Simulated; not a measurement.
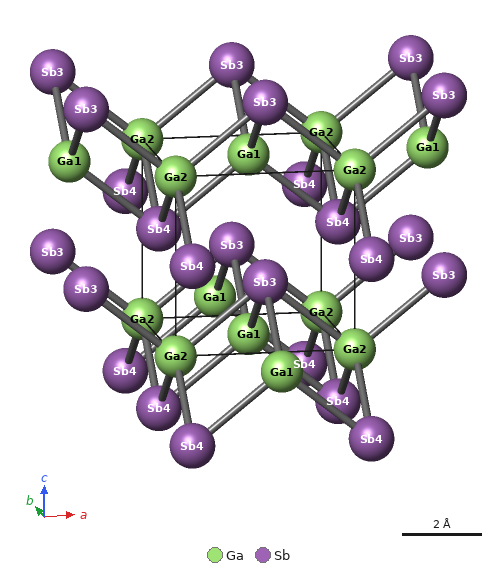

Starting structure of solid GaSb (a generated structure, set up in P4/nmm). Style: ball-and-stick. Shown: the cell of the calculation, slightly off an axis.

Case: Bi → Sb, In → Ga on all its sites, cell and atoms relaxed.

Theory: DFT PBE, scalar-relativistic, plane waves, PAW.

Input file:
```yaml
crystal:
  lattice:
    - [4.6375825458, 0.0, 0.0]
    - [0.0, 4.6375825458, 0.0]
    - [0.0, 0.0, 4.6747893442]
  atoms:
    - { symbol: Ga, position: [0.5, 0.5, 0.0] }
    - { symbol: Ga, position: [0.0, 0.0, 0.0] }
    - { symbol: Sb, position: [0.5, 0.0, 0.3939099258] }
    - { symbol: Sb, position: [0.0, 0.5, 0.6060900742] }
basis:
  ecutwfc: 420
kpoints:
  mp_grid: { grid: [10, 10, 10] }
hamiltonian:
  xc: pbe
scf:
  occupations: { method: gaussian, width: 0.1 }
output:
  forces: true
  stress: true
  eigenvalues: true
relax:
  adjacent_minimum: "off"
  f_tol: 0.01
  max_steps: 60
  cell: { stress_tol: 0.1 }
```

Run as
```bash
dft run input.yaml --threads 1 --pin off --max-ram 2560MiB --backend cpu --events-out ev --progress --plain --runs-dir out
```

### Where does the relaxation end?

The largest moves relative to the cell, 0.27 Å, are those of Sb3 and Sb4. Sb3 goes along −c. Ga stays in place. Cell: a = b 4.638 → 4.543 Å (−2.0 %), c 4.675 → 4.997 Å (+6.9 %). Volume +2.6 %. Near-neighbour distances that change, for instance: Ga1–Sb3 2.961 → 2.838 Å. Bond angles that change, for instance: Sb3–Ga1–Sb3 103.1° → 106.3°, Ga1–Sb3–Ga1 103.1° → 106.3°. The space group stays P4/nmm (No. 129). The energy falls by 29.2 meV per atom in 5 accepted moves (6 points after the start). The largest force component goes from 0.49 to 0.0028 eV/Å. The pressure goes from −1.17 to 0.04 GPa. At 1 point the geometry stayed and the basis and grid were re-selected for the new cell (energy shift of 0.1 meV per atom at most each time). The run took 3.6 min on 1 thread of Intel(R) Xeon(R) Platinum 8259CL CPU @ 2.50GHz (Skylake/Cascade Lake) (shared host), peak memory 0.67 GiB.

Step by step:

| step | E − E(0), meV/atom | largest force component, eV/Å | pressure, GPa | volume, Å³/atom | note |
| --- | --- | --- | --- | --- | --- |
| 0 | 0.00 | 0.4912 | -1.17 | 25.135 |  |
| 1 | -23.43 | 0.0912 | 0.10 | 24.937 |  |
| 2 | -26.42 | 0.0408 | -0.11 | 25.493 |  |
| 3 | -28.18 | 0.0507 | 0.16 | 25.531 |  |
| 4 | -28.92 | 0.0321 | -0.19 | 25.812 |  |
| 5 | -29.03 | 0.0030 | 0.04 | 25.788 |  |
| 6 | -29.17 | 0.0028 | 0.04 | 25.788 | same geometry, new basis |

After the run, drawn alike:

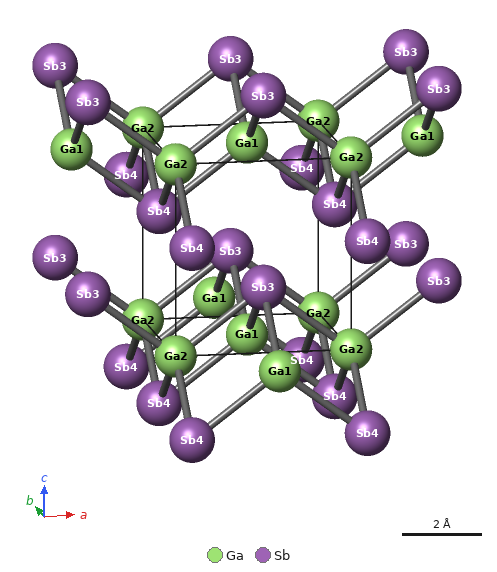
